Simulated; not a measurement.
# What a change does: single-point calculation on C

System: C (2 atoms in the cell).
Method of the first run: Kohn-Sham DFT of a periodic cell, BLYP, built-in PAW, no spin polarisation.

The structure derives from an entry of the Crystallography Open Database. Text and figures count atoms from 1; the logs count them from 0 in places.

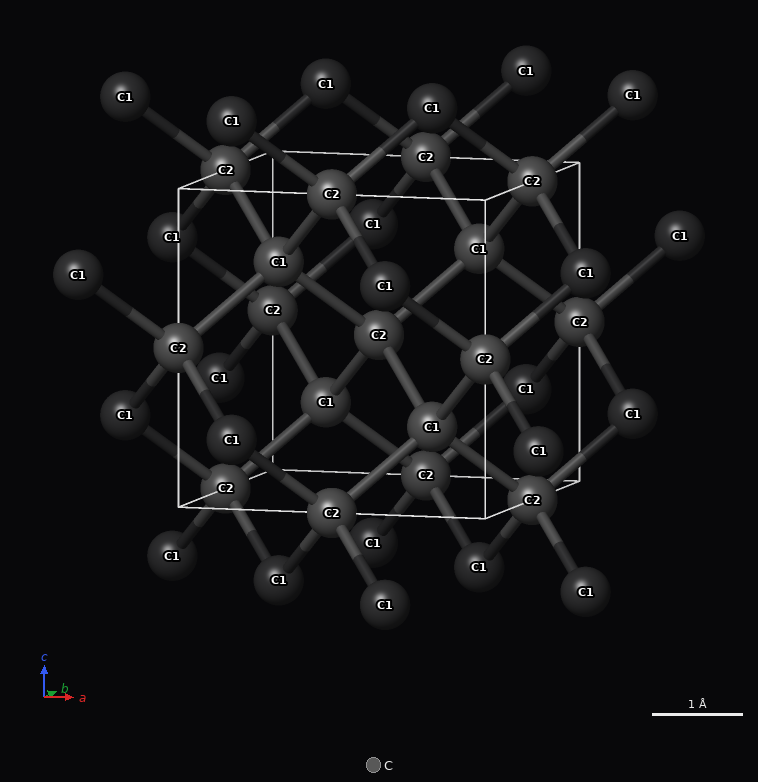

Fig. 1: The input geometry (ball-and-stick view of the cell 4 times as large as that of the calculation, set on its symmetry axes, seen slightly off an axis; neighbours outside the cell are drawn fainter; atoms are numbered from 1 in the order of the input). Near neighbours in the crystal (not all of them lie inside the picture): C has 4 C at 1.55 Å.

## Input, the first run
```yaml
crystal:
  lattice:
    - [0.0, 1.7951807415, 1.7951807415]
    - [1.7951807415, 0.0, 1.7951807415]
    - [1.7951807415, 1.7951807415, 0.0]
  atoms:
    - { symbol: C, position: [0.75, 0.75, 0.75] }
    - { symbol: C, position: [0.5, 0.5, 0.5] }
hamiltonian:
  xc: blyp
  pseudopotentials: { kind: paw }
kpoints:
  mp_grid: { grid: [13, 13, 13] }
scf:
  occupations: { method: fermi_dirac, width: 0.05 }
output:
  forces: true
  stress: true
  eigenvalues: true
```

Launched with:
```bash
dft run input.yaml --threads 2 --pin off --max-ram 5120MiB --backend cpu --events-out ev --progress --plain --runs-dir out
```

Hardware: 2 threads of Arm Neoverse V2, 24 GiB of memory available, shared host.

## Output, shortened to warnings, some set-up lines, iterations and results (the first run)
```
Basis set: ecut = 420 eV, 229 PW (Γ), exchange–correlation on 36×36×36 points (8 copies of the dense FFT grid, shifted against one another)
Symmetry: 48 space group operations
k-points: 84 of 2197
Initial density: superposition of atomic densities (neutral atoms: chi_scale 0, normalization atom), corrected by the library's trained network
[...]
SCF iter   1: F=—  HF=-503.003698 eV  |F-HF|=—  |Δ(HF+E_count)|=         —  Δρ=1.83e-2  dr2=2.65e-2  ethr=1.77e-3  ⟨swp⟩=4.6  Hψ=4349  notcnv=0
SCF iter   2: F=—  HF=-502.993208 eV  |F-HF|=—  |Δ(HF+E_count)|=   1.05e-2  Δρ=7.21e-3  dr2=4.20e-3  ethr=3.31e-4  ⟨swp⟩=2.0  Hψ=1671  notcnv=0
SCF iter   3: F=—  HF=-502.991297 eV  |F-HF|=—  |Δ(HF+E_count)|=   1.91e-3  Δρ=1.77e-4  dr2=9.86e-7  ethr=5.25e-5  ⟨swp⟩=2.3  Hψ=1330  notcnv=0
SCF iter   4: F=—  HF=-502.991299 eV  |F-HF|=—  |Δ(HF+E_count)|=   2.26e-6  Δρ=3.53e-5  dr2=3.88e-8  ethr=1.23e-8  ⟨swp⟩=2.1  Hψ=997  notcnv=0
SCF iter   5: F=-502.991299 eV  HF=-502.991299 eV  |F-HF|=5.94e-11  |Δ(HF+E_count)|=   1.06e-7  Δρ=1.34e-6  dr2=5.50e-11  ethr=4.85e-10  ⟨swp⟩=2.1  Hψ=996  notcnv=0
SCF iter   6: F=-502.991299 eV  HF=-502.991299 eV  |F-HF|=2.33e-12  |Δ(HF+E_count)|=  4.99e-11  Δρ=1.98e-7  dr2=9.94e-13  ethr=1.00e-12  ⟨swp⟩=1.0  Hψ=2069  notcnv=0
SCF 1 converged in 6 iterations: F = -502.991299 eV  dr2 = 9.94e-13
SCF converged after 6 iterations
Free energy (F): -502.991299 eV
Harris-Foulkes:  -502.991299 eV  (|F-HF|=2.33e-12)
Internal energy: -502.991299 eV  (E = F + TS)
E sigma→0 (E₀):  -502.991299 eV
Fermi energy:    15.428996 eV
--- Per-component energies (eV) ---
  E_band       = 36.325471
  E_kinetic    = 184.862422
  E_local      = -127.913602  (includes V_loc(G=0)·N_el)
  E_nonlocal   = 54.955738
  E_hartree    = 28.169991
  E_xc         = -95.123963
  E_vxc        = -117.795939  (∫ρ·V_xc dr)
  E_paw        = -202.273138  (= ΣΔE_a)
  E_vpaw       = -14.123150  (= ΣTr[D̂ρ^β])
  E_aug_tail   = 0.000022  (compensation charges beyond the density's cutoff)
  E_ewald      = -345.672078
  E_core_change = 0.003309  (= ΣΔE_core)
  E_smearing   = -0.000000  (= −TS)
  E_closure    = 0.000000  (closes the sum)
  Σ components = -502.991299   (vs F -502.991299, Δ=0.00e0)
--- Forces (eV/Å), atoms counted from 1 ---
  atom   1  C     -0.00000000    -0.00000000     0.00000000
  atom   2  C     -0.00000000    -0.00000000    -0.00000000
  max |Σ_I F_I| component: 4.81e-16 eV/Å
--- Stress (GPa, compression-positive) ---
        2.430676       0.000000      -0.000000
        0.000000       2.430676       0.000000
       -0.000000       0.000000       2.430676
  P = ⅓ Tr σ = 2.4307 GPa (24.307 kbar)
```

For the second run the input was changed thus:
```diff
-  xc: blyp
+  xc: { exchange: b88, correlation: pbe }
```

How does the second run compare with the first run?

The total energies belong to different methods, so their difference says nothing on which is more stable or more accurate. The gap on the mesh goes from 4.42 to 4.11 eV. The pressure goes from 2.43 to −6.22 GPa. The functional changes from BLYP to one typed by its parts (see the changed lines). The number of SCF iterations is the same.

## Output, shortened to warnings, some set-up lines, iterations and results (the second run)
```
Basis set: ecut = 420 eV, 229 PW (Γ), exchange–correlation on 36×36×36 points (8 copies of the dense FFT grid, shifted against one another)
Symmetry: 48 space group operations
k-points: 84 of 2197
Initial density: superposition of atomic densities (neutral atoms: chi_scale 0, normalization atom), corrected by the library's trained network
[...]
SCF iter   1: F=—  HF=-503.055547 eV  |F-HF|=—  |Δ(HF+E_count)|=         —  Δρ=2.77e-3  dr2=4.27e-4  ethr=1.77e-3  ⟨swp⟩=4.7  Hψ=4339  notcnv=0
SCF iter   2: F=—  HF=-503.055480 eV  |F-HF|=—  |Δ(HF+E_count)|=   6.74e-5  Δρ=1.31e-3  dr2=8.94e-5  ethr=5.34e-6  ⟨swp⟩=2.1  Hψ=1594  notcnv=0
SCF iter   3: F=—  HF=-503.055487 eV  |F-HF|=—  |Δ(HF+E_count)|=   7.41e-6  Δρ=1.19e-4  dr2=1.07e-6  ethr=1.12e-6  ⟨swp⟩=2.3  Hψ=991  notcnv=0
SCF iter   4: F=-503.055487 eV  HF=-503.055487 eV  |F-HF|=5.37e-8  |Δ(HF+E_count)|=   2.39e-7  Δρ=2.78e-5  dr2=1.58e-8  ethr=1.34e-8  ⟨swp⟩=2.3  Hψ=1010  notcnv=0
SCF iter   5: F=-503.055487 eV  HF=-503.055487 eV  |F-HF|=2.32e-10  |Δ(HF+E_count)|=   5.65e-8  Δρ=2.17e-6  dr2=1.40e-10  ethr=1.97e-10  ⟨swp⟩=2.3  Hψ=979  notcnv=0
SCF iter   6: F=-503.055487 eV  HF=-503.055487 eV  |F-HF|=5.68e-14  |Δ(HF+E_count)|=  2.71e-10  Δρ=9.31e-8  dr2=5.82e-13  ethr=1.74e-12  ⟨swp⟩=1.1  Hψ=2006  notcnv=0
SCF 1 converged in 6 iterations: F = -503.055487 eV  dr2 = 5.82e-13
SCF converged after 6 iterations
Free energy (F): -503.055487 eV
Harris-Foulkes:  -503.055487 eV  (|F-HF|=5.68e-14)
Internal energy: -503.055487 eV  (E = F + TS)
E sigma→0 (E₀):  -503.055487 eV
Fermi energy:    14.961953 eV
--- Per-component energies (eV) ---
  E_band       = 32.605368
  E_kinetic    = 183.239539
  E_local      = -123.955039  (includes V_loc(G=0)·N_el)
  E_nonlocal   = 53.124147
  E_hartree    = 27.094428
  E_xc         = -97.391329
  E_vxc        = -120.768587  (∫ρ·V_xc dr)
  E_paw        = -199.485200  (= ΣΔE_a)
  E_vpaw       = -13.223576  (= ΣTr[D̂ρ^β])
  E_aug_tail   = 0.000021  (compensation charges beyond the density's cutoff)
  E_ewald      = -345.672078
  E_core_change = -0.009976  (= ΣΔE_core)
  E_smearing   = -0.000000  (= −TS)
  E_closure    = 0.000000  (closes the sum)
  Σ components = -503.055487   (vs F -503.055487, Δ=0.00e0)
--- Forces (eV/Å), atoms counted from 1 ---
  atom   1  C      0.00000000     0.00000000    -0.00000000
  atom   2  C     -0.00000000    -0.00000000    -0.00000000
  max |Σ_I F_I| component: 1.30e-16 eV/Å
--- Stress (GPa, compression-positive) ---
       -6.219630       0.000000      -0.000000
        0.000000      -6.219630      -0.000000
        0.000000       0.000000      -6.219630
  P = ⅓ Tr σ = -6.2196 GPa (-62.196 kbar)
```

## The two runs side by side

```csv
quantity,the first run,the second run
outcome,converged,converged
free energy per atom (eV),−251.4956,−251.5277
gap on the mesh (eV),4.42,4.11
pressure (GPa),2.43,−6.22
largest force (eV/Å),0.000,0.000
SCF iterations,6,6
irreducible k-points,84,84
plane waves at Γ,229,229
```

For both runs: Points of doubt noted for this run: forces on files of another functional. For the second run: The cell is under a tension of 6.2 GPa at this level, so it is not at its volume of zero pressure.

Time and hardware: two timed runs behind this (inputs of 2 atoms) took 0.36 s of wall time each, on 2 threads of Arm Neoverse V2. Among them: BLYP single point, 0.36 s. The machines were shared, so the times are rough. The program was a development build.
